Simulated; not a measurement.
## Two runs on Ta2N

System: Ta2N (P3m1, 3 atoms in the cell).
Method of run A: DFT PBE, scalar-relativistic, plane waves, PAW, no spin polarisation.

The structure derives from a Materials Project entry. Text and figures count atoms from 1; the logs count them from 0 in places.

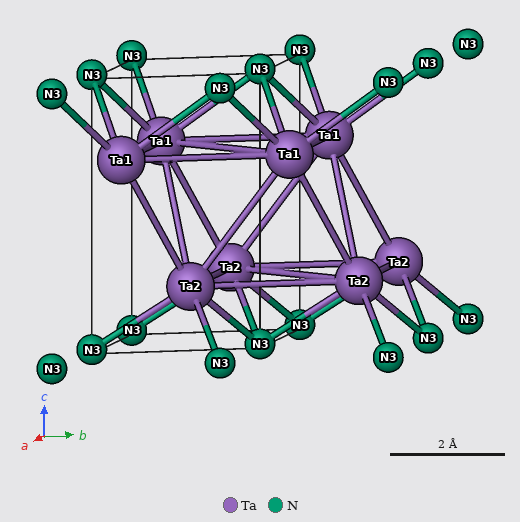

The input geometry (ball-and-stick view of the cell of the calculation, repeated 2 × 2 × 1, seen slightly off an axis; atoms are numbered from 1 in the order of the input). An atom can appear more than once, as a periodic image.

Input file, run A:
```yaml
crystal:
  lattice:
    - [3.1011400595, 0.0, 0.0]
    - [-1.5505700297, 2.6856660722, 0.0]
    - [0.0, 0.0, 4.8818900388]
  atoms:
    - { symbol: Ta, position: [0.6666666667, 0.3333333333, 0.7443104189] }
    - { symbol: Ta, position: [0.3333333333, 0.6666666667, 0.2545003537] }
    - { symbol: "N", position: [0.0, 0.0, 0.0153629024] }
basis:
  ecutwfc: 420
kpoints:
  mp_grid: { grid: [18, 18, 10] }
hamiltonian:
  xc: pbe
scf:
  occupations: { method: gaussian, width: 0.15 }
output:
  forces: true
  stress: true
  eigenvalues: true
```

Launched with:
```bash
dft run input.yaml --threads 2 --pin off --max-ram 5120MiB --backend cpu --events-out ev --progress --plain --runs-dir out
```

Hardware: 2 threads of AMD EPYC (Zen 5), 32 GiB of memory available, shared host.

Output, shortened to warnings, some set-up lines, iterations and results (run A):
```
Basis set: ecut = 420 eV, 773 PW (Γ), exchange–correlation on 48×48×72 points (8 copies of the dense FFT grid, shifted against one another)
Symmetry: 6 space group operations
k-points: 330 of 3240 (time reversal used)
Initial density: superposition of atomic densities (neutral atoms: chi_scale 0, normalization atom), corrected by the library's trained network
[...]
SCF iter   1: F=—  HF=-20250.878521 eV  |F-HF|=—  |Δ(HF+E_count)|=         —  Δρ=5.27e-3  dr2=1.20e-2  ethr=1.77e-3  ⟨swp⟩=5.0  Hψ=28974  notcnv=0
SCF iter   2: F=—  HF=-20250.876983 eV  |F-HF|=—  |Δ(HF+E_count)|=   1.54e-3  Δρ=3.28e-3  dr2=4.87e-3  ethr=3.88e-5  ⟨swp⟩=1.0  Hψ=9240  notcnv=0
SCF iter   3: F=—  HF=-20250.876239 eV  |F-HF|=—  |Δ(HF+E_count)|=   7.45e-4  Δρ=7.19e-4  dr2=3.90e-4  ethr=1.57e-5  ⟨swp⟩=2.0  Hψ=7741  notcnv=0
SCF iter   4: F=—  HF=-20250.876162 eV  |F-HF|=—  |Δ(HF+E_count)|=   7.61e-5  Δρ=2.67e-4  dr2=2.23e-5  ethr=1.26e-6  ⟨swp⟩=2.0  Hψ=8908  notcnv=0
SCF iter   5: F=—  HF=-20250.876147 eV  |F-HF|=—  |Δ(HF+E_count)|=   1.51e-5  Δρ=6.73e-5  dr2=3.10e-6  ethr=7.21e-8  ⟨swp⟩=2.0  Hψ=9020  notcnv=0
SCF iter   6: F=—  HF=-20250.876147 eV  |F-HF|=—  |Δ(HF+E_count)|=   3.95e-7  Δρ=2.14e-5  dr2=1.86e-7  ethr=1.00e-8  ⟨swp⟩=2.0  Hψ=8442  notcnv=0
SCF iter   7: F=-20250.876147 eV  HF=-20250.876147 eV  |F-HF|=6.40e-9  |Δ(HF+E_count)|=   1.20e-8  Δρ=5.04e-6  dr2=1.35e-8  ethr=3.23e-10  ⟨swp⟩=5.0  Hψ=22145  notcnv=0
SCF 1 converged in 7 iterations: F = -20250.876147 eV  dr2 = 1.35e-8
SCF converged after 7 iterations
Free energy (F): -20250.876147 eV
Harris-Foulkes:  -20250.876147 eV  (|F-HF|=6.40e-9)
Internal energy: -20250.861957 eV  (E = F + TS)
E sigma→0 (E₀):  -20250.869052 eV
Entropy (-TS):   -0.014190 eV (-4.730 meV/atom)
Fermi energy:    19.691587 eV
--- Per-component energies (eV) ---
  E_band       = -177.063202
  E_kinetic    = 864.610892
  E_local      = -1243.358073  (includes V_loc(G=0)·N_el)
  E_nonlocal   = 73.623568
  E_hartree    = 429.794050
  E_xc         = -498.187583
  E_vxc        = -486.112452  (∫ρ·V_xc dr)
  E_paw        = -16920.639942  (= ΣΔE_a)
  E_vpaw       = -245.415597  (= ΣTr[D̂ρ^β])
  E_aug_tail   = 0.000397  (compensation charges beyond the density's cutoff)
  E_ewald      = -2956.705265
  E_smearing   = -0.014190  (= −TS)
  E_closure    = -0.000000  (closes the sum)
  Σ components = -20250.876147   (vs F -20250.876147, Δ=0.00e0)
--- Forces (eV/Å), atoms counted from 1 ---
  atom   1  Ta     0.00000000     0.00000000     0.56066620
  atom   2  Ta     0.00000000    -0.00000000     0.59062595
  atom   3  N     -0.00000000     0.00000000    -1.15135309
  max |Σ_I F_I| component: 6.09e-5 eV/Å
--- Stress (GPa, compression-positive) ---
        0.748419      -0.000000       0.000000
        0.000000       0.748419       0.000000
        0.000000       0.000000       0.198164
  P = ⅓ Tr σ = 0.5650 GPa (5.650 kbar)
```

For run B the input was changed thus:
```diff
+  max_iter: 100
+magnetization:
+  spin_polarized: true
+  initial_magnetization: 7
```

Predict how the results change.

The energy is the same within 0.01 meV per atom. With spin allowed, the absolute moment of the cell comes to 0.00 μB. The SCF takes 12 iterations against 7. On the same kind of shared host run B took about 3.6 times as long. The two runs start from different initial densities, which also moves the count.

Output, shortened to warnings, some set-up lines, iterations and results (run B):
```
WARN: the starting moments were not kept: the SCF closed with an absolute magnetisation of 7.5e-7 μB, where they sum to 7 μB in size (3 sites). That is at most 0.1 of that sum. Measured as dr2_m measures the in/out step, that magnetisation stands 4.8e-14 eV from none, at or under the dr2_threshold of 1.0e-7 eV: it is no larger than a step whose dr2_m would equal this threshold. The system may …
Basis set: ecut = 420 eV, 773 PW (Γ), exchange–correlation on 48×48×72 points (8 copies of the dense FFT grid, shifted against one another)
Symmetry: 6 space group operations
k-points: 330 of 3240 (time reversal used)
Initial density: superposition of atomic densities (chi_scale 0.1, normalization cell, long waves kept (reshape's long-wave potential 0.06 eV rms))
[...]
SCF iter   1: F=—  HF=-20236.737079 eV  |F-HF|=—  |Δ(HF+E_count)|=         —  Δρ=8.03e-2 (↑8.03e-2 ↓3.39e-2)  dr2=3.47e0  dr2_m=1.12e0  M=7.000 μB ∫|m|=7.000 μB  β_m=0.30  …
SCF iter   2: F=—  HF=-20250.667014 eV  |F-HF|=—  |Δ(HF+E_count)|=         —  Δρ=1.20e-1 (↑1.20e-1 ↓9.53e-2)  dr2=3.75e0  dr2_m=4.11e0  M=0.554 μB ∫|m|=0.577 μB  β_m=0.30  …
SCF iter   3: F=—  HF=-20250.300237 eV  |F-HF|=—  |Δ(HF+E_count)|=   3.67e-1  Δρ=8.43e-2 (↑8.43e-2 ↓7.10e-2)  dr2=2.06e0  dr2_m=2.12e0  M=0.403 μB ∫|m|=0.423 μB  β_m=0.65  …
SCF iter   4: F=—  HF=-20250.845330 eV  |F-HF|=—  |Δ(HF+E_count)|=   5.45e-1  Δρ=8.52e-3 (↑8.20e-3 ↓8.52e-3)  dr2=1.28e-1  dr2_m=2.61e-3  M=0.022 μB ∫|m|=0.031 μB  β_m=0.82  …
SCF iter   5: F=—  HF=-20250.872913 eV  |F-HF|=—  |Δ(HF+E_count)|=   2.76e-2  Δρ=2.48e-3 (↑2.16e-3 ↓2.48e-3)  dr2=5.10e-3  dr2_m=5.34e-5  M=0.000 μB ∫|m|=0.003 μB  β_m=0.91  …
SCF iter   6: F=—  HF=-20250.875994 eV  |F-HF|=—  |Δ(HF+E_count)|=   3.08e-3  Δρ=3.92e-4 (↑3.74e-4 ↓3.92e-4)  dr2=5.18e-4  dr2_m=1.26e-6  M=-0.000 μB ∫|m|=0.000 μB  β_m=0.96  …
SCF iter   7: F=—  HF=-20250.876169 eV  |F-HF|=—  |Δ(HF+E_count)|=   1.75e-4  Δρ=1.90e-4 (↑1.82e-4 ↓1.90e-4)  dr2=1.71e-4  dr2_m=3.91e-7  M=-0.000 μB ∫|m|=0.000 μB  β_m=0.98  …
SCF iter   8: F=—  HF=-20250.876121 eV  |F-HF|=—  |Δ(HF+E_count)|=   4.75e-5  Δρ=1.11e-4 (↑1.10e-4 ↓1.11e-4)  dr2=2.94e-5  dr2_m=3.38e-9  M=0.000 μB ∫|m|=0.000 μB  β_m=0.93  …
SCF iter   9: F=—  HF=-20250.876147 eV  |F-HF|=—  |Δ(HF+E_count)|=   2.54e-5  Δρ=4.69e-5 (↑4.69e-5 ↓4.58e-5)  dr2=9.29e-6  dr2_m=7.32e-10  M=-0.000 μB ∫|m|=0.000 μB  β_m=0.96 …
SCF iter  10: F=—  HF=-20250.876146 eV  |F-HF|=—  |Δ(HF+E_count)|=   4.43e-7  Δρ=2.18e-5 (↑1.99e-5 ↓2.18e-5)  dr2=9.71e-7  dr2_m=8.01e-10  M=0.000 μB ∫|m|=0.000 μB  β_m=0.90  …
SCF iter  11: F=—  HF=-20250.876147 eV  |F-HF|=—  |Δ(HF+E_count)|=   5.62e-7  Δρ=5.35e-6 (↑5.35e-6 ↓5.19e-6)  dr2=8.53e-8  dr2_m=1.03e-11  M=-0.000 μB ∫|m|=0.000 μB  β_m=0.95 …
SCF iter  12: F=-20250.876147 eV  HF=-20250.876147 eV  |F-HF|=3.82e-9  |Δ(HF+E_count)|=   1.60e-8  Δρ=9.61e-7 (↑9.56e-7 ↓9.61e-7)  dr2=4.30e-9  dr2_m=1.30e-12  M=0.000 μB …
SCF 1 converged in 12 iterations: F = -20250.876147 eV  dr2 = 4.30e-9
WARN: the starting moments were not kept: the SCF closed with an absolute magnetisation of 7.5e-7 μB, where they sum to 7 μB in size (3 sites). That is at most 0.1 of that sum. Measured as dr2_m measures the in/out step, that magnetisation stands 4.8e-14 eV from none, at or under the dr2_threshold …
SCF converged after 12 iterations
Magnetization: 0.0000 μB (15.5000 up, 15.5000 down)
Absolute magnetization: 0.0000 μB (∫|ρ↑−ρ↓|, with the PAW one-centre terms)
Spin contamination: 0.0000 ħ² per cell (⟨S²⟩ above its minimum at these occupations)
Per-site moments (μB) at R_I (Å): [(8.334671121847707e-8, 0.9183732608786279), (5.357392734777188e-8, 0.8816903998406382), (-3.570468489367856e-8, 0.8816903998406382)]
Free energy (F): -20250.876147 eV
Harris-Foulkes:  -20250.876147 eV  (|F-HF|=3.82e-9)
Internal energy: -20250.861957 eV  (E = F + TS)
E sigma→0 (E₀):  -20250.869052 eV
Entropy (-TS):   -0.014190 eV (-4.730 meV/atom)
Fermi energy:    19.691585 eV
--- Per-component energies (eV) ---
  E_band       = -177.063314
  E_kinetic    = 864.610981
  E_local      = -1243.357879  (includes V_loc(G=0)·N_el)
  E_nonlocal   = 73.623576
  E_hartree    = 429.793794
  E_xc         = -498.187598
  E_vxc        = -486.112466  (∫ρ·V_xc dr)
  E_paw        = -16920.639964  (= ΣΔE_a)
[...]
```

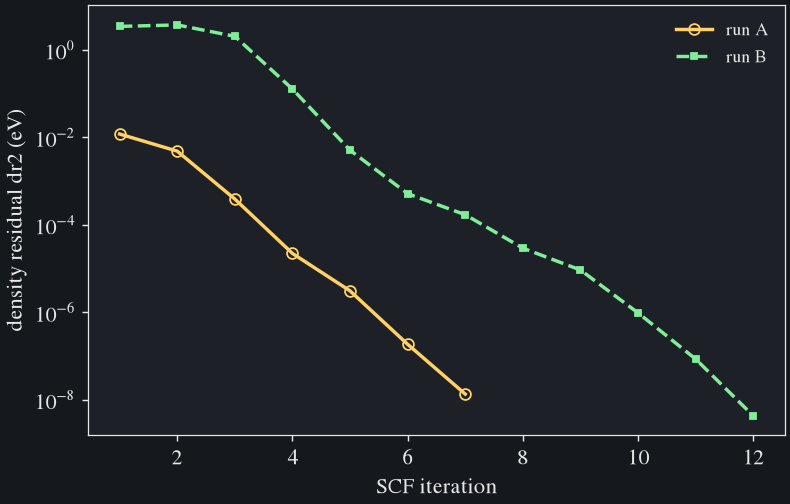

Convergence of the two runs: density residual dr2 against the SCF iteration. Run A takes 7 iterations in all, and run B takes 12.

The two runs side by side:

```tsv
quantity	run A	run B
outcome	converged	converged
free energy per atom (eV)	−6750.2920	−6750.2920
energy per atom, smearing taken to zero (eV)	−6750.2897	−6750.2897
gap on the mesh (eV)	0.00	0.00
pressure (GPa)	0.57	0.57
largest force (eV/Å)	1.151	1.151
SCF iterations	7	12
irreducible k-points	330	330
plane waves at Γ	773	773
net moment of the cell (μB)	–	0.00
absolute moment of the cell (μB)	–	0.00
wall time (shared host)	3.5 s	12 s
```

For run A: Spin–orbit coupling is left out, which matters for Ta. The cell holds an odd number of electrons but the run has no spin polarisation. For run B: This input holds a deliberate fault: a spin that needn't suit the system (`magnetization`). It hardly changed the energy here: the run converged to that of the sound run within 1 meV per atom. Warnings: starting moments were lost or changed.
